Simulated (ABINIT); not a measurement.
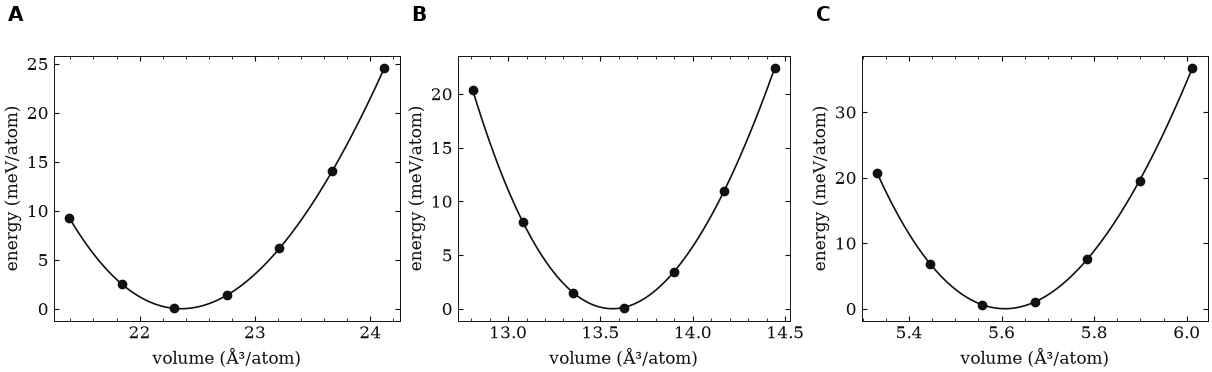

Each panel shows the energy against volume for one of these solids: BAs, F-43m (No. 216); C, Fd-3m (No. 227); ZnSe, F-43m (No. 216).

How it was computed, with ABINIT 10.8.3: plane-wave DFT, no spin polarisation; energies at scaled volumes of the given cell, shape and fractions fixed, counted from the fit's minimum, third-order Birch-Murnaghan fit. Level: PBEsol.

Which panel belongs to which solid?

Answer. A is ZnSe (energy from 0.04 meV/atom to 24.57 meV/atom, V0 22.36 Å³/atom, B0 65.1 GPa); B is BAs (energy from 0.11 meV/atom to 22.39 meV/atom, V0 13.56 Å³/atom, B0 140 GPa); C is C (energy from 0.62 meV/atom to 36.74 meV/atom, V0 5.607 Å³/atom, B0 450 GPa).

For BAs, limits of the calculation: pressures at fixed basis lie under the slope of the energies.

For C, limits of the calculation: pressures at fixed basis lie under the slope of the energies; the cutoff is too low for a sound stress, which is left out.

For ZnSe, limits of the calculation: pressures at fixed basis lie under the slope of the energies; the cutoff is too low for a sound stress, which is left out.

Run times: 3 timed runs behind this (PBEsol equation of state; inputs of 2 atoms) needed 39 s to 3.1 min of wall time each, on one thread of Arm Neoverse V1 or Arm Neoverse V2. Launch command: `abinit run.abi > log 2>&1`. The hosts were shared with other jobs.
